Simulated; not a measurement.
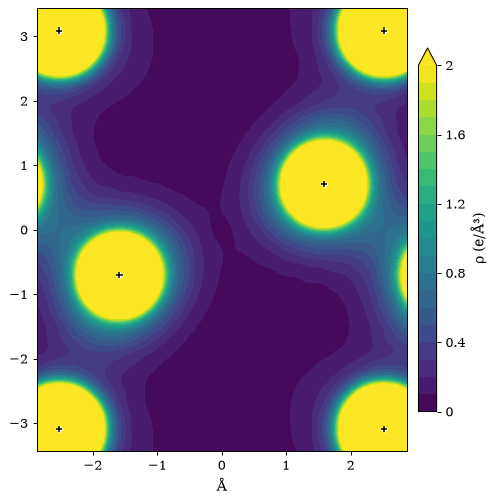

The valence pseudo-density on a plane through atoms (crosses mark nuclei in the plane).

Computed with DFT r2SCAN, scalar-relativistic, plane waves, PAW.

Candidates:
A. CuSe$_{2}$, a = 5.04 Å, b = 6.18 Å, c = 3.77 Å, α = 90.00°, β = 90.00°, γ = 90.00°. Space group Pnnm; computed without spin polarisation.
B. Sb$_{2}$Ru, a = 5.62 Å, b = 6.28 Å, c = 2.90 Å, α = 90.00°, β = 90.00°, γ = 90.00°. Space group Pnnm; computed pressure about 50 GPa in this cell; computed without spin polarisation.

Question: Which system is this?

Answer: Candidate A: CuSe$_{2}$ on the (001) plane of the conventional cell, which holds Cu and Se. Cu–Se (2.56 Å): the density is about 0.38 e/Å³ at the midpoint.

Of two timed runs behind this (inputs of 6 atoms), the shorter took 2 min of wall time and the longer 10 min, on one thread of AMD EPYC 9R45 (Zen 5) or Arm Neoverse V1. The hosts were shared, and the program was a development build.
